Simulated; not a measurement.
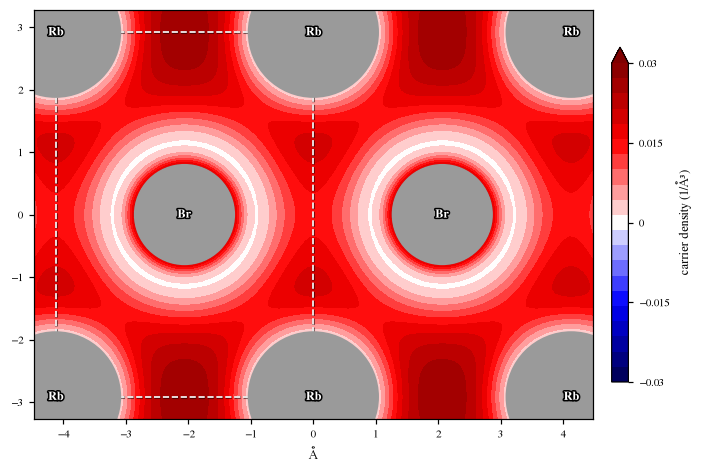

*RbBr. Where the extra electron sits when 0.1 electron is added to the 2-atom cell of the calculation (uniform compensating background, atoms fixed); the change of density for each carrier, counted positive where the carrier is: a map on the (110) plane of the conventional cell, with grey discs over the atomic cores. Cores are masked to 1.0 Å (Rb) and 0.8 Å (Br).*

Space group Pm-3m. The cell comes from a database of computed structures, not from a measurement.

Computed with an electronic-structure code, DFT LDA, scalar-relativistic, plane waves, PAW.

The plotted fields are those of the smooth pseudo-waves, so they aren't physical inside the PAW spheres.

```
Rb Br
1.0
     4.12608    0.00000    0.00000
     0.00000    4.12608    0.00000
     0.00000    0.00000    4.12608
Rb Br
1 1
Direct
  0.00000 0.00000 0.00000
  0.50000 0.50000 0.50000
```

Where does the doped charge go?

Answer. Summed over atomic cells sized by the Bader volumes, the added electron divides as Br about 55 % and Rb about 45 %; these cells fill 40 % (Rb) and 60 % (Br) of the volume, so no element is strongly preferred.
- Over the whole cell, outside the cores, it is densest 2.1 Å from a rubidium nucleus.
- The counter-flow of charge adds up to under 0.1 e for each carrier.
- These are shares of the net change, screening included; the states that take the carrier can be more concentrated.

Run times: of two timed runs behind this (inputs of 2 atoms), the shorter needed 9 s of wall time and the longer 9.3 s, on one thread of Arm Neoverse V1. Launch command: `dft run input.yaml --threads 1 --pin off --max-ram 2560MiB --backend cpu --events-out ev --progress --plain --runs-dir out`. The hosts were shared, so the times are rough. The program was a development build.
